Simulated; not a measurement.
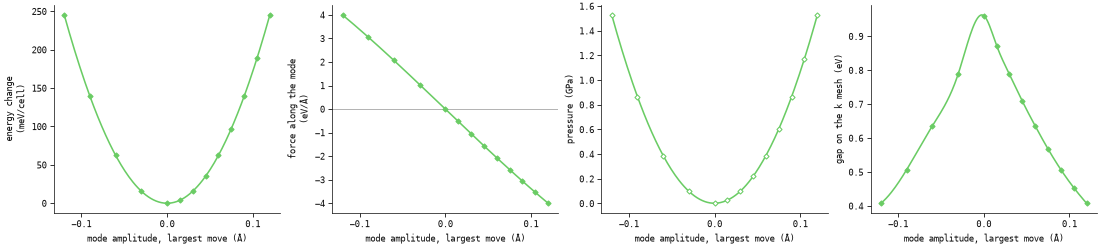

Plotted: energy change, force along the mode, pressure and gap on the k mesh against mode amplitude for GaAs, space group F-43m (No. 216).

The given structure:
```xyz
2
Lattice="0.0000 2.8332 2.8332 2.8332 0.0000 2.8332 2.8332 2.8332 0.0000" Properties=species:S:1:pos:R:3 pbc="T T T"
Ga    0.0000    0.0000    0.0000
As    4.2498    4.2498    4.2498
```

Displacement pattern for amplitude 1 (x, y, z for each atom, in the order of the cell):
| atom | x | y | z |
| --- | --- | --- | --- |
| Ga1 | 0.00 | 0.00 | 1.00 |
| As2 | 0.00 | 0.00 | −0.93 |

Method: a normal mode of the cell frozen into a crystal at growing amplitude, by plane-wave density functional theory with PAW datasets, free energies less that of the undisturbed cell, pressure positive in compression; scalar-relativistic. Level: r2SCAN, no spin polarisation.

| setting | value |
| --- | --- |
| wave cutoff | 500 eV |
| k mesh | 8×8×8 |
| occupations | Gaussian |
| smearing width | 0.05 eV |
| k shift | (0, 0, 0) (mesh steps) |
| start | relaxed |

The points at mode amplitude −0.09, −0.03, 0.06 and 0.12 follow from computed ones by symmetry.

Question: Is the starting structure at a minimum along this coordinate?

Answer: Yes: the energy rises on both sides of the starting structure, which is therefore a minimum along this path.

Question: How does the force along the mode vary with mode amplitude?

Answer: It falls from 4.00 eV/Å at mode amplitude −0.120 Å to −4.00 eV/Å at 0.120 Å, and changes sign near 0.000 Å.

Question: How does the pressure vary with mode amplitude?

Answer: It goes from 1.529 GPa at mode amplitude −0.120 Å to 1.529 GPa at 0.120 Å, not monotonically, with a low of 0.002 GPa at 0.000 Å.

Question: How does the gap on the k mesh respond?

Answer: It stays open and runs from 0.408 eV at mode amplitude −0.120 Å to 0.408 eV at 0.120 Å, with its largest value, 0.961 eV, at 0.000 Å.

Cost: 9 of the runs behind this (r2SCAN single point; inputs of 2 atoms) needed 5.6 to 11 s of wall time each (median 9.1 s), on 1 to 2 threads of Arm Neoverse V1. Launch command of the longest: `dft run input.yaml --threads 2 --pin off --max-ram 5120MiB --backend cpu --events-out ev --progress --plain --runs-dir out`. The hosts were shared, and the program was a development build.
